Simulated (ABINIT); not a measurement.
# Geometry relaxation of CeO (part 1 of 3)

CeO (Fm-3m, 2 atoms in the cell), computed with Kohn-Sham DFT of a periodic cell, revPBE, JTH PAW PBE v2.0, spin-polarised (ABINIT 10.8.3).

The structure derives from a Materials Project entry.

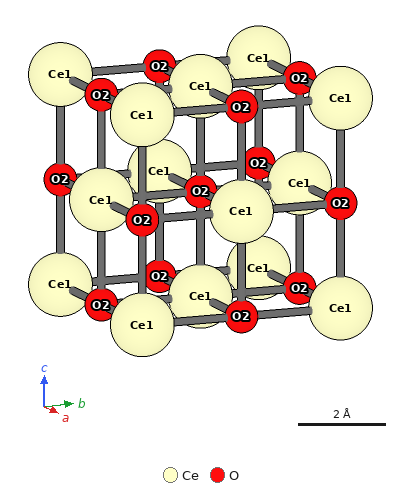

**Figure 1.** The input geometry (ball-and-stick view of the cell 4 times as large as that of the calculation, set on its symmetry axes, seen slightly off an axis; atoms are numbered from 1 in the order of the input). Near neighbours in the crystal (not all of them lie inside the picture): Ce has 6 O at 2.48 Å; O has 6 Ce at 2.48 Å.

## Key numbers

```json
{"quantity": "outcome", "value": "converged"}
{"quantity": "space group (tolerance 0.01 Å)", "value": "Fm-3m (225)"}
{"quantity": "electrons treated", "value": "18"}
{"quantity": "free energy", "value": "−1509.6725 eV"}
{"quantity": "Fermi energy", "value": "11.773 eV"}
{"quantity": "gap on the k-point mesh", "value": "none (metallic)"}
{"quantity": "net moment of the cell", "value": "0.00 μB"}
{"quantity": "pressure", "value": "0.00 GPa"}
{"quantity": "final volume", "value": "31.94 Å³"}
{"quantity": "largest force (length of the vector) at the end", "value": "under 0.001 eV/Å"}
{"quantity": "final cell", "value": "a = 3.561 Å, b = 3.561 Å, c = 3.561 Å, α = 60.00°, β = 60.00°, γ = 60.00°"}
{"quantity": "hardware", "value": "1 thread of Arm Neoverse V1, 24 GiB of memory available, shared host"}
{"quantity": "wall time", "value": "5 min"}
{"quantity": "peak memory", "value": "0.19 GiB"}
```

## Input
```
# Pseudopotentials
pp_dirpath "./"
pseudos "Ce.GGA_PBE-JTH.xml, O.GGA_PBE-JTH.xml"

# Structure
acell 3*1.0
rprim
     0.0000000000     4.6924572545     4.6924572545
     4.6924572545     0.0000000000     4.6924572545
     4.6924572545     4.6924572545     0.0000000000
ntypat 2
znucl 58 8
natom 2
typat 1 2
chkprim 0
chksymtnons 0
tolsym 1.0e-6
xred
            0.0            0.0            0.0
            1/2            1/2            1/2

# Plane-wave basis
ecut 23.0
pawecutdg 45.0
pawxcdev 0
ecutsm 0.5

# k points
kptopt 1
ngkpt 7 7 7
nshiftk 1
shiftk 0.0 0.0 0.0

# Exchange and correlation
ixc 14

# Bands and occupations
nband 17
occopt 3
tsmear 0.05 eV

# Spin
nsppol 2
spinat
     0.0000000000     0.0000000000     1.0000000000
     0.0000000000     0.0000000000     0.0000000000

# SCF cycle
nstep 80
tolvrs 1.0e-10

# Output
iomode 3
prteig 0
prtebands 0
prtwf 0
prtden 0

# Relaxation
ionmov 2
optcell 2
ntime 50
tolmxf 2.0e-5
dilatmx 1.08
```

Launch command:
```bash
abinit run.abi > log 2>&1
```

## The program's output
```
.Version 10.8.3 of ABINIT
 Symmetries : space group Fm -3 m (#225); Bravais cF (face-center cubic)
================================================================================
 Values of the parameters that define the memory need of the present run
     intxc =       0    ionmov =       2      iscf =      17    lmnmax =      32
     lnmax =       8     mgfft =      32  mpssoang =       4    mqgrid =    3001
     natom =       2  nloc_mem =       2    nspden =       2   nspinor =       1
    nsppol =       2      nsym =      48    n1xccc =       1    ntypat =       2
    occopt =       3   xclevel =       2
       mpw =        1383          nfft =       32768          nkpt =          20
 PAW method is used; the additional fine FFT grid is defined by:
   mgfftf=        45    nfftf =     91125
================================================================================
================================================================================

--------------------------------------------------------------------------------
------------- Echo of variables that govern the present computation ------------
--------------------------------------------------------------------------------
 -outvars: echo values of preprocessed input variables --------
            acell      1.0000000000E+00  1.0000000000E+00  1.0000000000E+00 Bohr
              amu      1.40115000E+02  1.59994000E+01
          chkprim           0
      chksymtnons           0
          dilatmx      1.08000000E+00
             ecut      2.30000000E+01 Hartree
           ecutsm      5.00000000E-01 Hartree
           ionmov           2
              ixc          14
         kptrlatt        7    0    0      0    7    0      0    0    7
          kptrlen      4.64529568E+01
            natom           2
            nband          17
            ngfft          32      32      32
          ngfftdg          45      45      45
             nkpt          20
           nspden           2
           nsppol           2
            nstep          80
             nsym          48
            ntime          50
           ntypat           2
           occopt           3
          optcell           2
        pawecutdg      4.50000000E+01 Hartree
         pawxcdev           0
           prtden           0
        prtebands           0
           prteig           0
            prtwf           0
            rprim      0.0000000000E+00  4.6924572545E+00  4.6924572545E+00
                       4.6924572545E+00  0.0000000000E+00  4.6924572545E+00
                       4.6924572545E+00  4.6924572545E+00  0.0000000000E+00
          spgroup         225
           spinat      0.0000000000E+00  0.0000000000E+00  1.0000000000E+00
                       0.0000000000E+00  0.0000000000E+00  0.0000000000E+00
           tolmxf      2.00000000E-05
           tolsym      1.00000000E-06
           tolvrs      1.00000000E-10
           tsmear      1.83746611E-03 Hartree
            typat      1  2
           useylm           1
           xangst      0.0000000000E+00  0.0000000000E+00  0.0000000000E+00
                       2.4831414405E+00  2.4831414405E+00  2.4831414405E+00
            xcart      0.0000000000E+00  0.0000000000E+00  0.0000000000E+00
                       4.6924572545E+00  4.6924572545E+00  4.6924572545E+00
             xred      0.0000000000E+00  0.0000000000E+00  0.0000000000E+00
                       5.0000000000E-01  5.0000000000E-01  5.0000000000E-01
            znucl       58.00000    8.00000

================================================================================

 chkinp: Checking input parameters for consistency.

================================================================================
== DATASET  1 ==================================================================

--- !DatasetInfo
iteration_state: {dtset: 1, }
dimensions: {natom: 2, nkpt: 20, mband: 17, nsppol: 2, nspinor: 1, nspden: 2, mpw: 1383, }
cutoff_energies: {ecut:  23.0, pawecutdg:  45.0, }
electrons: {nelect:   1.80000000E+01, charge:   0.00000000E+00, occopt:   3.00000000E+00, tsmear:   1.83746611E-03, }
meta: {optdriver: 0, ionmov: 2, optcell: 2, iscf: 17, paral_kgb: 0, }
...

 Exchange-correlation functional for the present dataset will be:
  GGA: revPBE functional - ixc=14
  Zhang and Yang, PRL 80, 890 (1998)

 Real(R)+Recip(G) space primitive vectors, cartesian coordinates (Bohr,Bohr^-1):
 R(1)=  0.0000000  4.6924573  4.6924573  G(1)= -0.1065540  0.1065540  0.1065540
 R(2)=  4.6924573  0.0000000  4.6924573  G(2)=  0.1065540 -0.1065540  0.1065540
 R(3)=  4.6924573  4.6924573  0.0000000  G(3)=  0.1065540  0.1065540 -0.1065540
 Unit cell volume ucvol=  2.0664789E+02 bohr^3
 Angles (23,13,12)=  6.00000000E+01  6.00000000E+01  6.00000000E+01 degrees

 Coarse grid specifications (used for wave-functions):

 getcut: wavevector=  0.0000  0.0000  0.0000  ngfft=  32  32  32
         ecut(hartree)=     26.827   => boxcut(ratio)=   2.06815

 Fine grid specifications (used for densities):

 getcut: wavevector=  0.0000  0.0000  0.0000  ngfft=  45  45  45
         ecut(hartree)=     52.488   => boxcut(ratio)=   2.03302

--- Pseudopotential description ------------------------------------------------
- pspini: atom type   1  psp file is ./Ce.GGA_PBE-JTH.xml
 Pseudopotential format is: paw10
 basis_size (lnmax)=  8 (lmn_size= 32), orbitals=   0   0   1   1   2   2   3   3
 Spheres core radius: rc_sph= 2.50512432
 Shapefunction is SIN type: shapef(r)=[sin(pi*r/rshp)/(pi*r/rshp)]**2
 Radius for shape functions =  2.20460234
 Compensation charge density is not taken into account in XC energy/potential

- pspini: atom type   2  psp file is ./O.GGA_PBE-JTH.xml
 Pseudopotential format is: paw10
 basis_size (lnmax)=  4 (lmn_size=  8), orbitals=   0   0   1   1
 Spheres core radius: rc_sph= 1.41465230
 Shapefunction is SIN type: shapef(r)=[sin(pi*r/rshp)/(pi*r/rshp)]**2
 Radius for shape functions =  1.20231231
 Compensation charge density is not taken into account in XC energy/potential

   5.83609681E+02                                ecore*ucvol(ha*bohr**3)
--------------------------------------------------------------------------------

================================================================================

=== [ionmov= 2] Broyden-Fletcher-Goldfarb-Shanno method (forces)
================================================================================

--- Iteration: ( 1/50) Internal Cycle: (1/1)
--------------------------------------------------------------------------------

---SELF-CONSISTENT-FIELD CONVERGENCE--------------------------------------------

--- !BeginCycle
iteration_state: {dtset: 1, itime: 1, icycle: 1, }
solver: {iscf: 17, nstep: 80, nline: 4, wfoptalg: 10, }
tolerances: {tolvrs: 1.00E-10, }
...

     iter   Etot(hartree)      deltaE(h)  residm     nres2   difmagsph maxmagsph
 ETOT  1  -52.543405087524    -5.254E+01 2.275E+01 3.274E+02 3.471E-01 3.471E-01
 ETOT  2  -56.775066372523    -4.232E+00 2.117E+01 6.828E+02 3.037E-01 4.335E-02
 ETOT  3  -56.129784911570     6.453E-01 4.144E+00 4.387E+02 1.407E-02 2.928E-02
 ETOT  4  -55.707642998557     4.221E-01 8.639E-01 1.897E+02 2.990E-02 8.107E-03
 ETOT  5  -55.564464236717     1.432E-01 9.217E-01 6.877E+01 1.843E-02 1.905E-02
 ETOT  6  -55.618860016135    -5.440E-02 1.264E-01 9.835E+01 2.682E-02 7.770E-03
 ETOT  7  -55.598891843344     1.997E-02 3.132E-01 1.444E+02 6.963E-02 7.740E-02
 ETOT  8  -55.579807850984     1.908E-02 2.742E-01 1.348E+02 4.193E-02 3.546E-02
 ETOT  9  -55.542834055686     3.697E-02 1.300E-01 9.520E+01 1.779E-03 3.724E-02
 ETOT 10  -55.643130994114    -1.003E-01 3.339E+00 1.743E+02 1.276E-01 1.648E-01
 ETOT 11  -55.547002258208     9.613E-02 2.697E-01 7.253E+01 3.546E-01 1.898E-01
 ETOT 12  -55.551111721957    -4.109E-03 3.362E-02 5.543E+01 6.633E-02 1.235E-01
 ETOT 13  -55.479618152195     7.149E-02 2.562E-01 5.890E+00 1.063E-01 1.714E-02
 ETOT 14  -55.477368882151     2.249E-03 1.990E-02 1.417E+00 2.484E-02 7.693E-03
 ETOT 15  -55.479247456959    -1.879E-03 1.703E-02 1.060E+00 2.917E-02 3.687E-02
 ETOT 16  -55.479060129414     1.873E-04 7.948E-03 6.684E-01 1.166E-03 3.743E-02
 ETOT 17  -55.478378141154     6.820E-04 7.121E-03 1.135E-01 9.655E-03 2.777E-02
 ETOT 18  -55.478622979133    -2.448E-04 2.113E-02 1.636E-01 1.078E-03 2.885E-02
 ETOT 19  -55.478632847006    -9.868E-06 4.706E-03 1.346E-01 1.219E-04 2.873E-02
 ETOT 20  -55.478557202288     7.564E-05 1.732E-02 8.802E-02 7.582E-04 2.797E-02
 ETOT 21  -55.478516929105     4.027E-05 4.068E-03 2.728E-02 4.825E-03 2.314E-02
 ETOT 22  -55.478615643447    -9.871E-05 1.636E-02 1.230E-01 3.107E-03 2.004E-02
 ETOT 23  -55.478544062254     7.158E-05 5.430E-03 5.495E-02 3.912E-04 1.965E-02
 ETOT 24  -55.478764558401    -2.205E-04 1.410E-02 3.221E-01 1.235E-02 7.294E-03
 ETOT 25  -55.478480979589     2.836E-04 6.591E-03 3.301E-02 8.642E-04 6.664E-03
 ETOT 26  -55.478517334103    -3.635E-05 1.443E-02 1.352E-02 2.827E-04 6.904E-03
 ETOT 27  -55.478528104309    -1.077E-05 4.523E-03 1.040E-02 4.040E-03 2.865E-03
 ETOT 28  -55.478522144053     5.960E-06 8.705E-03 4.384E-03 1.183E-03 1.682E-03
 ETOT 29  -55.478519122525     3.022E-06 4.470E-03 1.350E-04 1.037E-03 6.452E-04
 ETOT 30  -55.478519520609    -3.981E-07 6.237E-03 4.447E-05 2.637E-04 3.814E-04
 ETOT 31  -55.478519562774    -4.217E-08 2.959E-03 6.296E-05 1.192E-04 2.622E-04
 ETOT 32  -55.478519611574    -4.880E-08 3.787E-03 1.223E-04 3.677E-04 1.055E-04
 ETOT 33  -55.478519541222     7.035E-08 1.728E-03 5.838E-05 1.010E-04 2.065E-04
 ETOT 34  -55.478519515017     2.621E-08 1.483E-03 1.704E-05 2.123E-04 6.654E-06
 ETOT 35  -55.478519516484    -1.467E-09 1.116E-03 1.030E-05 2.727E-05 3.310E-05
 ETOT 36  -55.478519514991     1.493E-09 9.887E-04 1.339E-06 8.107E-06 2.499E-05
 ETOT 37  -55.478519515885    -8.941E-10 7.809E-04 1.489E-06 6.465E-06 3.146E-05
 ETOT 38  -55.478519515444     4.410E-10 5.327E-04 9.658E-07 1.603E-05 4.749E-05
 ETOT 39  -55.478519515387     5.700E-11 2.721E-03 5.600E-07 1.459E-06 4.895E-05
 ETOT 40  -55.478519515647    -2.605E-10 1.294E-03 6.877E-07 1.624E-05 6.519E-05
 ETOT 41  -55.478519515047     6.005E-10 3.133E-03 1.103E-07 1.767E-05 4.752E-05
 ETOT 42  -55.478519515322    -2.750E-10 1.291E-03 3.029E-07 3.439E-06 5.096E-05
 ETOT 43  -55.478519515162     1.593E-10 3.114E-03 7.623E-08 7.590E-06 4.337E-05
 ETOT 44  -55.478519515117     4.574E-11 1.119E-03 4.423E-09 9.945E-06 3.342E-05
 ETOT 45  -55.478519515162    -4.497E-11 2.893E-03 4.139E-08 2.956E-05 3.862E-06
 ETOT 46  -55.478519515133     2.846E-11 8.596E-04 6.139E-09 5.030E-06 1.169E-06
 ETOT 47  -55.478519515137    -4.079E-12 3.005E-03 1.167E-09 6.311E-07 5.375E-07
 ETOT 48  -55.478519515137    -7.105E-14 1.152E-03 1.209E-10 7.814E-08 5.854E-07
 ETOT 49  -55.478519515139    -1.485E-12 2.779E-03 1.866E-10 4.850E-07 1.004E-07
 ETOT 50  -55.478519515139    -4.121E-13 7.939E-04 1.324E-10 2.078E-08 7.959E-08
 ETOT 51  -55.478519515140    -3.624E-13 2.329E-03 7.835E-11 3.835E-09 7.951E-08

 At SCF step   51       nres2   =  7.83E-11 < tolvrs=  1.00E-10 =>converged.

 Cartesian components of stress tensor (hartree/bohr^3)
  sigma(1 1)= -2.15413993E-04  sigma(3 2)=  0.00000000E+00
  sigma(2 2)= -2.15413993E-04  sigma(3 1)=  0.00000000E+00
  sigma(3 3)= -2.15413993E-04  sigma(2 1)=  0.00000000E+00

--- !ResultsGS
iteration_state: {dtset: 1, itime: 1, icycle: 1, }
comment   : Summary of ground state results
lattice_vectors:
- [  0.0000000,   4.6924573,   4.6924573, ]
- [  4.6924573,   0.0000000,   4.6924573, ]
- [  4.6924573,   4.6924573,   0.0000000, ]
lattice_lengths: [   6.63614,    6.63614,    6.63614, ]
lattice_angles: [ 60.000,  60.000,  60.000, ] # degrees, (23, 13, 12)
lattice_volume:   2.0664789E+02
convergence: {deltae: -3.624E-13, res2:  7.835E-11, residm:  2.329E-03, diffor: null, }
etotal    :  -5.54785195E+01
entropy   :   0.00000000E+00
fermie    :   4.53068140E-01
cartesian_stress_tensor: # hartree/bohr^3
- [ -2.15413993E-04,   0.00000000E+00,   0.00000000E+00, ]
- [  0.00000000E+00,  -2.15413993E-04,   0.00000000E+00, ]
- [  0.00000000E+00,   0.00000000E+00,  -2.15413993E-04, ]
pressure_GPa:   6.3377E+00
xred      :
- [  0.0000E+00,   0.0000E+00,   0.0000E+00, Ce]
- [  5.0000E-01,   5.0000E-01,   5.0000E-01,  O]
cartesian_forces: # hartree/bohr
- [ -0.00000000E+00,  -0.00000000E+00,  -0.00000000E+00, ]
- [ -0.00000000E+00,  -0.00000000E+00,  -0.00000000E+00, ]
force_length_stats: {min:   0.00000000E+00, max:   0.00000000E+00, mean:   0.00000000E+00, }
...

 Integrated electronic and magnetization densities in atomic spheres:
 ------------------------------------------------------------------------------------------------------------
 Radius=ratsph(iatom), smearing ratsm=  0.0000. Diff(up-dn)=approximate z local magnetic moment.
    Atom    Radius    up_density   dn_density  Total(up+dn)  Diff(up-dn)
    1 Ce   2.50512     4.564278     4.564278      9.128555    -0.000000
    2  O   1.41465     2.256009     2.256009      4.512018     0.000000
 ------------------------------------------------------------------------------------------------------------
  Sum:                 6.820286     6.820286     13.640573    -0.000000
 Total magnetization (from the atomic spheres):               -0.000000
 Total magnetization (exact up - dn):                         -0.000000

---OUTPUT-----------------------------------------------------------------------
```
